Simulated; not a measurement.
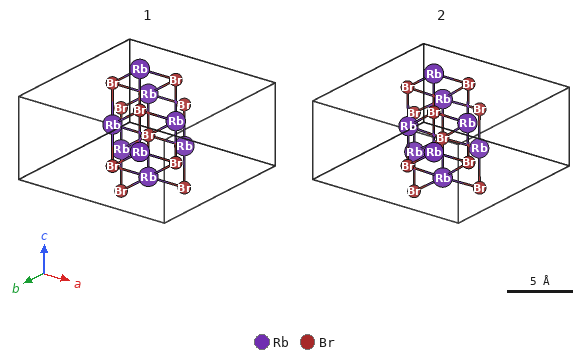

Two geometries of a wire of composition RbBr, drawn at one scale. One is the start of a relaxation, the other its converged end. Style: ball-and-stick. Shown: the cell of the calculation, with the vacuum cut short, from a free direction.

Level of theory: DFT PBE, scalar-relativistic, plane waves, PAW. (plane-wave cutoff 420 eV; k-point mesh 1 × 1 × 5; occupations gaussian; smearing width 0.05 eV; no spin polarisation; cell relaxed at fixed a, b, alpha, beta, gamma; force threshold 0.02 eV/Å; at most 45 steps)

Question: Which of the two is the end point?

Answer: Structure 2 is the relaxed one. Case: wire along [0 0 1], 12 atoms a period. The largest moves relative to the layer's centre, 0.21 Å, are those of Rb atoms. By element the largest moves are Rb 0.21 Å, Br 0.12 Å. Along the periodic axis the drawn cell goes c 7.017 → 6.637 Å (−5.4 %). Near-neighbour distances that change, for instance: Br–Rb 3.509 → 3.319 Å, Br–Rb 3.509 → 3.373 Å, Br–Rb 3.509 → 3.601 Å, Br–Rb 3.509 → 3.566 Å. Among the angles between lasting bonds that change: Rb–Br–Rb 90.0° → 80.8°, Rb–Br–Rb 180.0° → 173.4°, Br–Rb–Br 90.0° → 83.4°. The energy falls by 0.299 eV per cell of the calculation in 4 accepted moves (6 points after the start). Largest force component: 0.21 eV/Å at the start, 0.0053 eV/Å at the end. The line search rejected the trial step at point 3 of the run, counted from 0. At 1 point the geometry stayed and the basis and grid were re-selected for the new cell (energy shift of 0.9 meV per cell of the calculation at most each time).

The PBE cell relaxation behind this (12 atoms in its input) took 4.1 min of wall time on 4 threads of AMD EPYC 7571, with a peak memory of 2 GiB. Launch command: `dft run input.yaml --threads 4 --pin off --max-ram 9216MiB --backend cpu --events-out ev --progress --plain --runs-dir out`. The host was shared, and the program was a development build.
